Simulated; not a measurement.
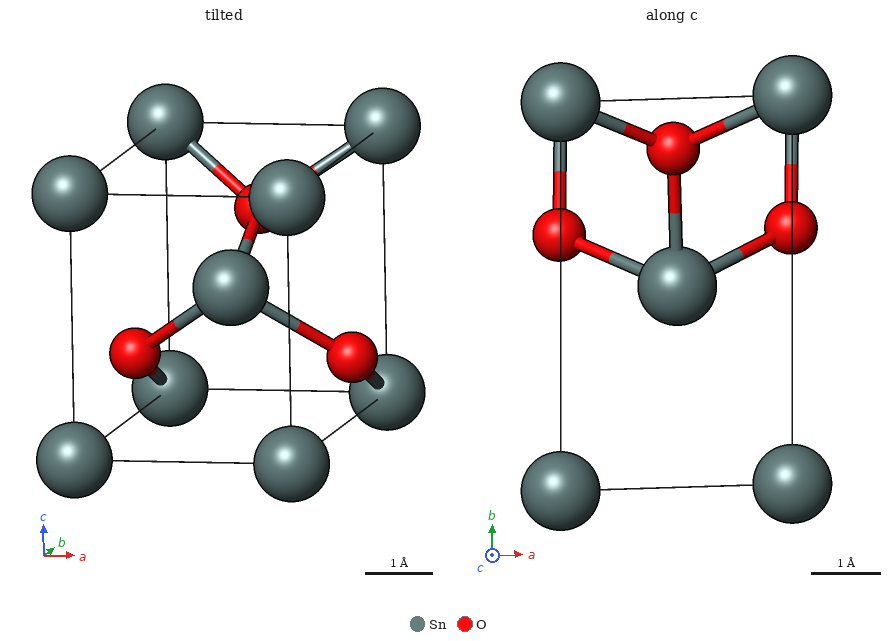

We look at a ball-and-stick model of the crystal slightly off an axis and along the c axis. The unit cell is drawn as a box.

SnO, a = 3.37 Å, b = 5.67 Å, c = 4.17 Å, α = 93.80°, β = 88.53°, γ = 88.33°.

The calculation used DFT r2SCAN, scalar-relativistic, plane waves, PAW, with 500 eV cutoff, k-points on an 8×6×6 grid, Gaussian smearing of 0.05 eV, no spin polarisation.

### What is the band gap, if any?

A semiconductor at this level, with a gap of 1.46 eV on the k-mesh (the true edges may lie between mesh points, so the gap can be somewhat smaller).

### Under what pressure is the structure?

The computed pressure is -5.1 GPa (stretched: it would shrink).

The model was built from a structure listed in the Materials Project. The cell was then strained or its atoms displaced on purpose. The program was used for an electronic-structure calculation on it.

At this level of theory the cell isn't at rest (stretched, at -5 GPa and force components up to 1.5 eV/Å), so its distances can differ from those at equilibrium, the more so the softer the solid.

Time and hardware: the r2SCAN single point behind this (4 atoms in its input) needed 49 s of wall time on 2 threads of Intel Xeon at 2.5 GHz (Skylake/Cascade Lake), with a peak memory of 0.64 GiB. The host was shared, and the program was a development build.
